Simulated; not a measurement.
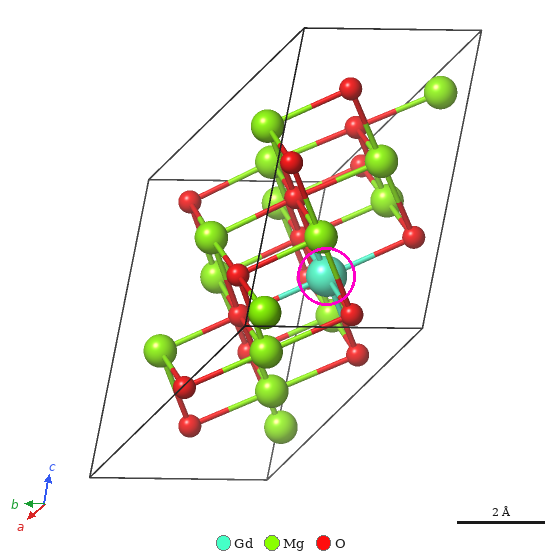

The figure gives a ball-and-stick picture of the atoms, viewed from a general direction. The frame is the supercell; atoms at its boundary are shown with their periodic copies. The host is MgO, in a cell of 32 sites, and the cell carries a charge of +1. A ring marks the defect's site.

**Which point defect does the cell hold?**

Gadolinium on a magnesium site (a substitutional impurity). It is bonded to six O in an octahedral arrangement at about 2.2 Å.

The atoms were relaxed in the host's cell with DFT PBEsol, scalar-relativistic, plane waves, PAW.

The PBEsol relaxation behind this (32 atoms in its input) took 14 s of wall time on 8 threads of Arm Neoverse V1, with a peak memory of 1.2 GiB. The machine was shared, and the program was a development build.
